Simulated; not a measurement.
**Single-point calculation, with input and output: NiC24 (part 3 of 4)**

NiC24 (slab, 25 atoms in the cell); DFT PBE+D3(BJ), scalar-relativistic, plane waves, PAW, spin-polarised; cutoff 420 eV, 6×6×1 k-mesh, Gaussian smearing of 0.05 eV, collinear spins. The structure derives from an entry of the Crystallography Open Database. It belongs to a series of runs on one base structure; here: Ni lifted by +0.70 A from its best place.

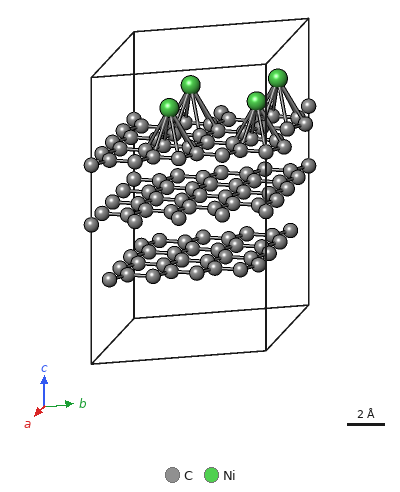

**Figure 1.** The input geometry (ball-and-stick view of the 2 × 2 repeat of the cell, with the vacuum cut short, seen slightly off an axis; bonded neighbours outside the cell are drawn too). An atom can appear more than once, as a periodic image.

The program's output, continued:
```
SCF iter   1: F=—  HF=-11861.358215 eV  |F-HF|=—  |Δ(HF+E_count)|=         —  Δρ=8.29e-7 (↑2.66e-7 ↓8.29e-7)  dr2=6.45e-9  dr2_m=7.39e-10  M=1.131 μB ∫|m|=1.244 μB  ethr=5.66e-12  p=0.005 e·Å  D=1.81e-3 V/Å  ΔV_dip=-0.05 eV  dr2_dipole=2.06e-9  V_vac-E_F(+/−)=4.21/4.26 eV  ⟨swp⟩=1.0  Hψ=12420  notcnv=0
efield: sawtooth ramp at fractional position 0.9873 (kept from the solve that this one continues, or follows in the run), width 0.0400; the density the first Hamiltonian is built on has a dipole p = 0.005 e·Å; the dipole correction subtracts the counter field D = 1.81e-3 V/Å, which shifts the + side's vacuum level by -0.05 eV against the − side's; the planar-averaged density in the ramp window peaks in size at 5.3e-6 e/Å³
preconditioner: auto → LDOS  [metal: Δε(μ)=0.014 eV  Ē_g=13.646 eV  σ=0.050 eV  W_gap=0.16  n_scr=94 (ndim 8)  ℏωp=16.4 eV  f_vac=0.544  D(μ)=9.83/eV (n_scr^D=68)]
spin=Collinear: LDOS preconditioning applied to the charge; magnetization (m = ρ↑ − ρ↓) channel mixes plain (no charge-response kernel on spin).
SCF iter   2: F=—  HF=-11861.359963 eV  |F-HF|=—  |Δ(HF+E_count)|=   1.75e-3  Δρ=2.13e-3 (↑3.01e-4 ↓2.13e-3)  dr2=4.01e-2  dr2_m=4.37e-3  M=1.159 μB ∫|m|=1.281 μB  ethr=8.77e-7  p=0.006 e·Å  D=1.92e-3 V/Å  ΔV_dip=-0.05 eV  dr2_dipole=9.15e-3  V_vac-E_F(+/−)=4.19/4.24 eV  ⟨swp⟩=1.6  Hψ=11849  notcnv=0
SCF iter   3: F=—  HF=-11861.359750 eV  |F-HF|=—  |Δ(HF+E_count)|=   2.13e-4  Δρ=1.23e-4 (↑7.30e-5 ↓1.23e-4)  dr2=8.98e-5  dr2_m=9.58e-6  M=1.130 μB ∫|m|=1.250 μB  ethr=8.77e-7  p=0.005 e·Å  D=1.75e-3 V/Å  ΔV_dip=-0.04 eV  dr2_dipole=1.03e-5  V_vac-E_F(+/−)=4.22/4.26 eV  ⟨swp⟩=1.0  Hψ=9141  notcnv=0
SCF iter   4: F=—  HF=-11861.359866 eV  |F-HF|=—  |Δ(HF+E_count)|=   1.16e-4  Δρ=1.87e-5 (↑1.44e-5 ↓1.87e-5)  dr2=1.56e-6  dr2_m=3.19e-7  M=1.131 μB ∫|m|=1.255 μB  ethr=1.29e-7  p=0.006 e·Å  D=1.88e-3 V/Å  ΔV_dip=-0.05 eV  dr2_dipole=5.30e-8  V_vac-E_F(+/−)=4.21/4.26 eV  ⟨swp⟩=1.2  Hψ=9105  notcnv=0
SCF iter   5: F=—  HF=-11861.359867 eV  |F-HF|=—  |Δ(HF+E_count)|=   4.90e-7  Δρ=3.93e-6 (↑3.78e-6 ↓3.93e-6)  dr2=5.25e-7  dr2_m=2.18e-8  M=1.130 μB ∫|m|=1.255 μB  ethr=5.89e-9  p=0.006 e·Å  D=1.93e-3 V/Å  ΔV_dip=-0.05 eV  dr2_dipole=2.39e-7  V_vac-E_F(+/−)=4.21/4.26 eV  ⟨swp⟩=1.6  Hψ=9128  notcnv=0
SCF iter   6: F=—  HF=-11861.359867 eV  |F-HF|=—  |Δ(HF+E_count)|=   1.03e-7  Δρ=2.72e-6 (↑7.13e-7 ↓2.72e-6)  dr2=5.06e-8  dr2_m=8.77e-9  M=1.131 μB ∫|m|=1.255 μB  ethr=8.77e-11  p=0.006 e·Å  D=1.91e-3 V/Å  ΔV_dip=-0.05 eV  dr2_dipole=8.50e-10  V_vac-E_F(+/−)=4.21/4.26 eV  ⟨swp⟩=2.0  Hψ=9767  notcnv=0
SCF iter   7: F=—  HF=-11861.359867 eV  |F-HF|=—  |Δ(HF+E_count)|=   1.47e-8  Δρ=1.00e-6 (↑4.68e-7 ↓1.00e-6)  dr2=7.79e-8  dr2_m=1.81e-9  M=1.130 μB ∫|m|=1.255 μB  ethr=6.28e-11  p=0.006 e·Å  D=1.92e-3 V/Å  ΔV_dip=-0.05 eV  dr2_dipole=4.85e-8  V_vac-E_F(+/−)=4.21/4.26 eV  ⟨swp⟩=2.0  Hψ=8093  notcnv=0
SCF iter   8: F=-11861.359867 eV  HF=-11861.359867 eV  |F-HF|=1.82e-9  |Δ(HF+E_count)|=   2.14e-9  Δρ=4.48e-7 (↑6.39e-8 ↓4.48e-7)  dr2=1.55e-9  dr2_m=2.75e-10  M=1.131 μB ∫|m|=1.255 μB  ethr=7.12e-11  p=0.006 e·Å  D=1.92e-3 V/Å  ΔV_dip=-0.05 eV  dr2_dipole=4.83e-10  V_vac-E_F(+/−)=4.21/4.26 eV  ⟨swp⟩=1.0  Hψ=6800  notcnv=0
SCF iter   9: F=-11861.359867 eV  HF=-11861.359867 eV  |F-HF|=1.68e-9  |Δ(HF+E_count)|=  1.09e-11  Δρ=4.39e-7 (↑6.54e-8 ↓4.39e-7)  dr2=1.53e-9  dr2_m=2.69e-10  M=1.131 μB ∫|m|=1.255 μB  ethr=1.36e-12  p=0.006 e·Å  D=1.92e-3 V/Å  ΔV_dip=-0.05 eV  dr2_dipole=4.88e-10  V_vac-E_F(+/−)=4.21/4.26 eV  ⟨swp⟩=1.5  Hψ=8357  notcnv=0
SCF 2 converged in 9 iterations: F = -11861.359867 eV  dr2 = 1.53e-9
iter 1 solved again at ethr=1.69e-12 eV; its pass at ethr=3.10e-3 eV (dr2=1.93e-9 eV) is discarded
SCF iter   1: F=—  HF=-11861.359867 eV  |F-HF|=—  |Δ(HF+E_count)|=         —  Δρ=4.39e-7 (↑6.51e-8 ↓4.39e-7)  dr2=1.54e-9  dr2_m=2.68e-10  M=1.131 μB ∫|m|=1.255 μB  β_m=1.20  ethr=1.69e-12  p=0.006 e·Å  D=1.92e-3 V/Å  ΔV_dip=-0.05 eV  dr2_dipole=4.90e-10  V_vac-E_F(+/−)=4.21/4.26 eV  ⟨swp⟩=2.0  Hψ=12115  notcnv=0
efield: sawtooth ramp at fractional position 0.9873 (kept from the solve that this one continues, or follows in the run), width 0.0400; the density the first Hamiltonian is built on has a dipole p = 0.006 e·Å; the dipole correction subtracts the counter field D = 1.92e-3 V/Å, which shifts the + side's vacuum level by -0.05 eV against the − side's; the planar-averaged density in the ramp window peaks in size at 5.4e-6 e/Å³
preconditioner: auto → LDOS  [metal: Δε(μ)=0.017 eV  Ē_g=13.648 eV  σ=0.050 eV  W_gap=0.19  n_scr=94 (ndim 8)  ℏωp=16.4 eV  f_vac=0.544  D(μ)=8.10/eV (n_scr^D=54)]
spin=Collinear: LDOS preconditioning applied to the charge; magnetization (m = ρ↑ − ρ↓) channel mixes plain (no charge-response kernel on spin).
SCF iter   2: F=-11861.359867 eV  HF=-11861.359867 eV  |F-HF|=3.88e-9  |Δ(HF+E_count)|=  4.11e-10  Δρ=6.77e-7 (↑2.29e-7 ↓6.77e-7)  dr2=3.95e-9  dr2_m=3.22e-10  M=1.131 μB ∫|m|=1.255 μB  ethr=1.35e-12  p=0.006 e·Å  D=1.92e-3 V/Å  ΔV_dip=-0.05 eV  dr2_dipole=1.18e-9  V_vac-E_F(+/−)=4.21/4.26 eV  ⟨swp⟩=19.3  Hψ=20839  notcnv=0
SCF 3 converged in 2 iterations: F = -11861.359867 eV  dr2 = 3.95e-9
iter 1 solved again at ethr=3.47e-12 eV; its pass at ethr=8.77e-7 eV (dr2=3.95e-9 eV) is discarded
SCF iter   1: F=—  HF=-11861.359867 eV  |F-HF|=—  |Δ(HF+E_count)|=         —  Δρ=6.77e-7 (↑2.29e-7 ↓6.77e-7)  dr2=3.95e-9  dr2_m=3.22e-10  M=1.131 μB ∫|m|=1.255 μB  ethr=3.47e-12  p=0.006 e·Å  D=1.92e-3 V/Å  ΔV_dip=-0.05 eV  dr2_dipole=1.18e-9  V_vac-E_F(+/−)=4.21/4.26 eV  ⟨swp⟩=1.0  Hψ=12355  notcnv=0
efield: sawtooth ramp at fractional position 0.9873 (kept from the solve that this one continues, or follows in the run), width 0.0400; the density the first Hamiltonian is built on has a dipole p = 0.006 e·Å; the dipole correction subtracts the counter field D = 1.92e-3 V/Å, which shifts the + side's vacuum level by -0.05 eV against the − side's; the planar-averaged density in the ramp window peaks in size at 5.4e-6 e/Å³
spin=Collinear: LDOS preconditioning applied to the charge; magnetization (m = ρ↑ − ρ↓) channel mixes plain (no charge-response kernel on spin).
SCF iter   2: F=—  HF=-11861.411409 eV  |F-HF|=—  |Δ(HF+E_count)|=   5.15e-2  Δρ=7.71e-3 (↑9.37e-4 ↓7.71e-3)  dr2=8.23e-1  dr2_m=6.11e-2  M=1.027 μB ∫|m|=1.082 μB  ethr=8.77e-7  p=0.062 e·Å  D=2.09e-2 V/Å  ΔV_dip=-0.54 eV  dr2_dipole=2.93e-1  V_vac-E_F(+/−)=4.23/4.76 eV  ⟨swp⟩=1.6  Hψ=13506  notcnv=0
SCF iter   3: F=—  HF=-11861.363118 eV  |F-HF|=—  |Δ(HF+E_count)|=   4.83e-2  Δρ=4.75e-3 (↑6.58e-4 ↓4.75e-3)  dr2=2.37e-1  dr2_m=2.31e-2  M=1.043 μB ∫|m|=1.156 μB  ethr=8.77e-7  p=0.006 e·Å  D=1.84e-3 V/Å  ΔV_dip=-0.05 eV  dr2_dipole=7.00e-2  V_vac-E_F(+/−)=4.27/4.32 eV  ⟨swp⟩=1.9  Hψ=11551  notcnv=0
SCF iter   4: F=—  HF=-11861.359514 eV  |F-HF|=—  |Δ(HF+E_count)|=   3.60e-3  Δρ=5.24e-4 (↑9.65e-5 ↓5.24e-4)  dr2=3.29e-3  dr2_m=2.84e-4  M=1.140 μB ∫|m|=1.265 μB  ethr=8.77e-7  p=0.003 e·Å  D=1.12e-3 V/Å  ΔV_dip=-0.03 eV  dr2_dipole=1.44e-3  V_vac-E_F(+/−)=4.22/4.25 eV  ⟨swp⟩=1.0  Hψ=9643  notcnv=0
an SCF along what the orbitals of the run's state read of its open shells (or to have them read: on a GPU, or by another smearing), with 1 of the crystal's symmetry operations given up (20 k-points in place of 13), reached no lower state that the run goes on to. This is no proof of a minimum
WARN: The output density's exchange-correlation potential varies sharply where the density is thin. Do not read a vacuum level from v_tot or v_xc, or from such a field of the output density. On a cell that repeats whose density bears no net charge and no dipole along the vacuum's axis use v_es (v_loc + v_h of the components); under efield.dipole_correction with no amplitude use v_es + v_field, which holds any external_charges[].barrier, or the levels of the report's work_function block, which leave it out; under a non-zero efield.amplitude the vacuum is tilted and has no level; on a cell that repeats and bears such a dipole with no correction it is tilted too, and efield.dipole_correction with no amplitude gives each side of its ramp a level where efield: is served; in a cell that repeats whose density bears a net charge (total_charge, or a fill off its count) it is curved and has none; of a slab under crystal.periodic whose density bears no net charge use v_es, which has a level on each side, short of where the two are joined; of another it falls or rises all the way out and has none; of a slab beside external_charges read slab_vacuum_level instead, which it has where they leave it neutral. The grid or the basis barely resolves most such structure, and the values can differ between equally converged runs; as a rule a tighter scf.convergence.dr2_threshold does not remove it. Where the density itself ripples (under the LDA too) a higher basis.ecutwfc lessens it. The files hold the spikes' plane waves up to the density's cutoff. Files: v_tot_of_output_density and the like, and their columns of v_z.tsv (output.write_potential); v_xc_of_output_density and the like, and their columns of v_comp_z.tsv (output.write_potential_components). Measured: with its Gaussian average of σ = 0.25 Å subtracted twice, the exchange-correlation potential is over 0.1 eV at 1622 of the grid points where the equally averaged density (valence and model cores) is under 1e-3 e/Å³, and 1.02 eV at the most among them, at an averaged density of 1.2e-7 e/Å³. The input density's (outcome.potential() and, of a run that writes arrays, v_tot and v_xc) is over 0.1 eV, so measured, at 280 points of its own thin density, 0.287 eV at the most. See output.write_potential in the manual, Limitations
SCF converged after 2 iterations
Stability not told: the SCF's own minimisation came to no verdict on its close; the lowest value that the minimisation read is 9.6e-2 (residual 3.8e-2): no lower mode is shown, and none is ruled out
Magnetization: 1.1305 μB (57.5653 up, 56.4347 down)
Absolute magnetization: 1.2550 μB (∫|ρ↑−ρ↓|, with the PAW one-centre terms)
Spin contamination: 0.0653 ħ² per cell (⟨S²⟩ above its minimum at these occupations)
Per-site moments (μB) at R_I (Å): [(8.41779271839888e-5, 0.5870691369121843), (8.306757740515269e-5, 0.5870691369121841), (8.299377079312507e-5, 0.5870691369121843), (8.111954164368359e-5, 0.5870691369121842), (-7.727550185104748e-5, 0.5870691369121841), (-7.742704504258718e-5, 0.5870691369121843), (-7.784667786889798e-5, 0.5870691369121842), (-7.806265682577819e-5, 0.5870691369121842), (0.0014231144438167033, 0.5870691369174318), (0.001451501108530779, 0.5870691369174315), (0.00143746944418278, 0.5870691369174317), (0.0014906772061533565, 0.5870691369174315), (-0.0036327109812097132, 0.5870691369174315), (-0.0035286650309717883, 0.5870691369174317), (-0.003462608247758557, 0.5870691369174315), (-0.003480038238391554, 0.5870691369174318), (0.002551610772882459, 0.5870691369186305), (0.0023493413327380246, 0.5870691369186308), (-3.248546182197238e-5, 0.5870691369186307), (-0.004352582968751798, 0.5870691369186308), (0.0033556004584619882, 0.5870691369186308), (-0.0014745799485651537, 0.5870691369186307), (0.003044979142421074, 0.5870691369186308), (0.002216985223041907, 0.5870691369186305), (0.9427756526654901, 1.0735465204866517)]
Free energy (F): -11861.359867 eV
Harris-Foulkes:  -11861.359867 eV  (|F-HF|=3.88e-9)
Internal energy: -11861.349746 eV  (E = F + TS)
E sigma→0 (E₀):  -11861.354807 eV
Entropy (-TS):   -0.010120 eV (-0.405 meV/atom)
Fermi energy:    0.736779 eV
Dipole field:    D = 0.001945 V/Å  (p = 0.005814 e·Å, saw-weighted, corrected)
Work function:   Φ+ = 4.2118 eV   Φ− = 4.2618 eV
Levels:          The Fermi level and band energies are counted from a zero that moves with the ramp; work functions are not
--- Per-component energies (eV) ---
  E_band       = -1402.322211
  E_kinetic    = 2465.168667
  E_local      = -83543.720862  (includes V_loc(G=0)·N_el)
  E_nonlocal   = 1311.118769
  E_hartree    = 40306.087558
  E_xc         = -1231.252809
  E_vxc        = -1528.046484  (∫ρ·V_xc dr)
  E_paw        = -4030.741231  (= ΣΔE_a)
  E_vpaw       = -719.082012  (= ΣTr[D̂ρ^β])
  E_aug_tail   = 0.000711  (compensation charges beyond the density's cutoff)
  E_efield     = 0.000006  (sawtooth field / dipole correction)
  E_vefield    = 0.062790  (∫n·V_field dr)
  E_ewald      = 32865.676505
  E_disp       = -3.687060  (pairwise vdW)
  E_smearing   = -0.010120  (= −TS)
  E_closure    = 0.000000  (closes the sum)
  Σ components = -11861.359867   (vs F -11861.359867, Δ=0.00e0)
--- Forces (eV/Å), atoms counted from 1 ---
  atom   1  C      0.00008932     0.00000075     0.01202626
  atom   2  C      0.00002893     0.00011956     0.01201578
  atom   3  C     -0.00013195    -0.00004060     0.01213990
  atom   4  C     -0.00004977    -0.00000855     0.01173835
  atom   5  C     -0.00000306    -0.00002481    -0.01820821
  atom   6  C      0.00009337     0.00004782    -0.01813191
  atom   7  C      0.00004562    -0.00009688    -0.01824320
  atom   8  C     -0.00003126     0.00007499    -0.01823472
  atom   9  C     -0.00337320    -0.00271277     0.00358798
  atom  10  C     -0.00374757    -0.00121527     0.00381742
  atom  11  C      0.00279468     0.00201600     0.01148467
  atom  12  C      0.00471577     0.00175617     0.00527230
  atom  13  C     -0.00084401    -0.00011671    -0.00983367
  atom  14  C      0.00483254     0.00234003    -0.00110049
  atom  15  C      0.00041284    -0.00521359     0.00316047
  atom  16  C     -0.00396227     0.00379677     0.00243931
  atom  17  C     -0.14347227     0.23544420     0.28784933
  atom  18  C      0.16163493    -0.23511236     0.30642602
  atom  19  C      0.21289519     0.15285338     0.02930043
  atom  20  C     -0.19060022    -0.10355510    -0.12844857
  atom  21  C     -0.21243210    -0.10061611     0.37213494
  atom  22  C     -0.14507311    -0.09502432    -0.15430405
  atom  23  C      0.28141882    -0.04971623     0.07353387
  atom  24  C      0.13211604     0.25750355     0.08221187
  atom  25  Ni    -0.09735826    -0.06249945    -0.86265186
  max |Σ_I F_I| component: 1.78e-5 eV/Å
--- Stress (GPa, compression-positive) ---
        0.240709       0.016031      -0.069362
        0.016031       0.224565      -0.044748
       -0.069362      -0.044749      -0.584064
  P = ⅓ Tr σ = -0.0396 GPa (-0.396 kbar)
--- Band table (eV; the first three rows and the last of 40) ---
```

Run time: the PBE+D3(BJ) single point behind this (25 atoms in its input) took 8.8 min (wall time) on 4 threads of Arm Neoverse V2, with a peak memory of 3.8 GiB. Launch command: `dft run input.yaml --threads 4 --pin off --max-ram 10240MiB --backend cpu --events-out ev --progress --plain --runs-dir out`. The host was shared, and the program was a development build.
